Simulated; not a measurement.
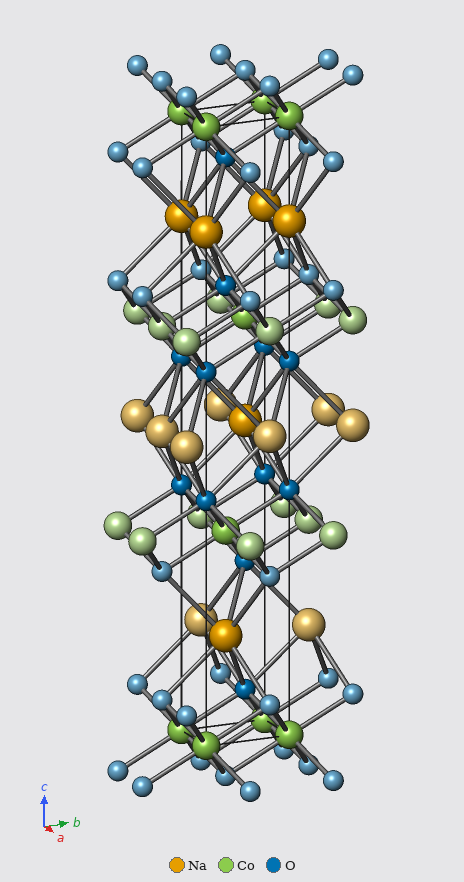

Shown here is a ball-and-stick view of the crystal, taken slightly off an axis. Lines trace the edges of the conventional unit cell. Atoms just outside the outline that bond to atoms inside are added, in fainter colours.

NaCoO$_{2}$, space group R3m (No. 160), a = 2.865 Å, b = 2.865 Å, c = 15.867 Å, α = 90.00°, β = 90.00°, γ = 120.00°. The initial geometry was a structure listed in the Materials Project. Earlier steps of the study may have refined or changed the cell and positions. An electronic-structure calculation with the program was run on it.

This one geometry was computed with an electronic-structure code (DFT, plane waves, PAW) at six levels of theory: PBE, r2SCAN, LDA, LC-wPBE, dielectric-dependent PBE0 (fraction 1/eps_inf of PBE) and PBE0. It was relaxed beforehand with r2SCAN.

### Which level gives the highest pressure at this volume, and what does that say about its equilibrium volume?

Highest: PBE (6.3 GPa), which points to the largest equilibrium volume. Lowest, with the smallest volume: LDA (-8.3 GPa). Levels within 0.5 GPa of each other can't be told apart.

### How does the band gap change with the level of theory?

LDA: a gap of 0.73 eV, indirect; PBE: a gap of 1.03 eV, indirect; r2SCAN: a gap of 1.77 eV, indirect; dielectric-dependent PBE0 (fraction 1/eps_inf of PBE): a gap of 3.04 eV, indirect; PBE0: a gap of 4.86 eV, indirect; LC-wPBE: a gap of 9.45 eV, indirect.

### Collect the results in a table.

| level | cutoff (eV) | k-mesh of the run's cell | gap (eV) | pressure (GPa) |
| --- | --- | --- | --- | --- |
| PBE | 420 | 10×10×10 | 1.03 | 6.3 |
| r2SCAN | 500 | 10×10×10 | 1.77 | 0.0 |
| LDA | 420 | 10×10×10 | 0.73 | -8.3 |
| LC-wPBE | 420 | 8×8×8 | 9.45 | -4.2 |
| dielectric-dependent PBE0 (fraction 1/eps_inf of PBE) | 420 | 8×8×8 | 3.04 | 1.8 |
| PBE0 | 420 | 8×8×8 | 4.86 | -1.5 |

Gaps are taken on the k-mesh or band path of each run.

Cost: 6 timed runs behind this (inputs of 4 atoms) took 1.8 s to 2 min of wall time each (median 32 s), on 2 threads of AMD EPYC 9R45 (Zen 5). Of these: LDA single point, 1.8 s; PBE band structure, 2.2 s; r2SCAN single point, 4 s; LC-wPBE single point, 60 s; PBE0 single point, 2 min. Launch command: `dft run input.yaml --threads 2 --pin off --max-ram 2211MiB --backend cpu --events-out ev --progress --plain --runs-dir out`. The times give a sense of scale, and aren't a controlled comparison. The hosts were shared, and the program was a development build.
